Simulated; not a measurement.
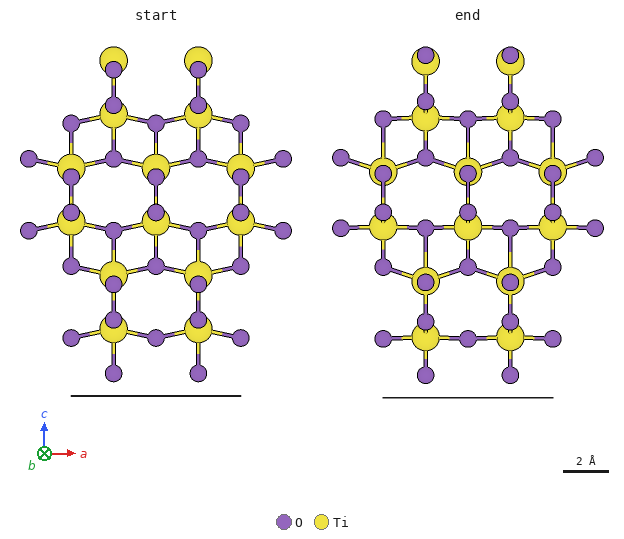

The structure of a slab of composition TiO2 (cut from the I4_1/amd phase) before (left) and after (right) a relaxation, at one scale.

The picture is a ball-and-stick view of the 2 × 1 repeat of the cell, outlined in the plane, without the vacuum (origin shifted), seen along the b axis.

Case: (0 0 1) slab, atoms relaxed. The slab is the (0 0 1) face of TiO2.

The calculation used DFT PBEsol, scalar-relativistic, plane waves, PAW.

Input file:
```yaml
crystal:
  lattice:
    - [3.7706690424, 0.0, 0.0]
    - [0.0, 3.7706690424, 0.0]
    - [0.0, 0.0, 28.9149261691]
  atoms:
    - { symbol: O, position: [0.5, 0.0, 0.2593816064] }
    - { symbol: O, position: [0.0, 0.0, 0.3139357865] }
    - { symbol: Ti, position: [0.5, 0.0, 0.3279277598] }
    - { symbol: O, position: [0.5, 0.5, 0.3419197332] }
    - { symbol: O, position: [0.5, 0.0, 0.3964739132] }
    - { symbol: Ti, position: [0.5, 0.5, 0.4104658866] }
    - { symbol: O, position: [0.0, 0.5, 0.4244578599] }
    - { symbol: O, position: [0.5, 0.5, 0.4790120399] }
    - { symbol: Ti, position: [0.0, 0.5, 0.4930040133] }
    - { symbol: O, position: [0.0, 0.0, 0.5069959867] }
    - { symbol: O, position: [0.0, 0.5, 0.5615501667] }
    - { symbol: Ti, position: [0.0, 0.0, 0.5755421401] }
    - { symbol: O, position: [0.5, 0.0, 0.5895341134] }
    - { symbol: O, position: [0.0, 0.0, 0.6440882934] }
    - { symbol: Ti, position: [0.5, 0.0, 0.6580802668] }
    - { symbol: O, position: [0.5, 0.5, 0.6720722402] }
    - { symbol: O, position: [0.5, 0.0, 0.7266264202] }
    - { symbol: Ti, position: [0.5, 0.5, 0.7406183936] }
basis:
  ecutwfc: 420
kpoints:
  mp_grid: { grid: [7, 7, 1] }
hamiltonian:
  xc: pbesol
scf:
  occupations: { method: gaussian, width: 0.05 }
output:
  forces: true
  eigenvalues: true
  write_density: true
  write_potential: true
  elf: true
  volumetric_format: npy
relax:
  adjacent_minimum: "off"
  f_tol: 0.02
  max_steps: 60
efield:
  axis: 3
  dipole_correction: true
  ramp_width: 0.04
```

Run as
```bash
dft run input.yaml --threads 2 --pin off --max-ram 5120MiB --backend cpu --events-out ev --progress --plain --runs-dir out
```

Q: Summarise the run.

A: The energy falls by 1.746 eV per cell of the calculation in 11 geometry steps. Largest force component: 3.2 eV/Å at the start, 0.0046 eV/Å at the end. O17 moves most relative to the layer's centre: 0.65 Å along the normal (+c). Largest moves by element: O 0.65 Å, Ti 0.36 Å. The cell stays as it was. Among the contacts that change: Ti15–O17 1.982 → 2.762 Å, Ti3–O5 1.982 → 2.425 Å, Ti6–O8 1.982 → 2.355 Å, Ti9–O11 1.982 → 2.347 Å. Near contacts open, among them: Ti15–O17 (1.98 → 2.76 Å). Among the angles between lasting bonds that change: Ti6–O5–Ti6 155.8° → 176.5°, O5–Ti6–O5 155.8° → 176.5°, O16–Ti18–O17 77.9° → 98.3°.

A run of the PBEsol relaxation behind this (18 atoms in its input) needed 14 min of wall time on 2 threads of Arm Neoverse V1, with a peak memory of 1 GiB. The host was shared, so the time is rough. The program was a development build.
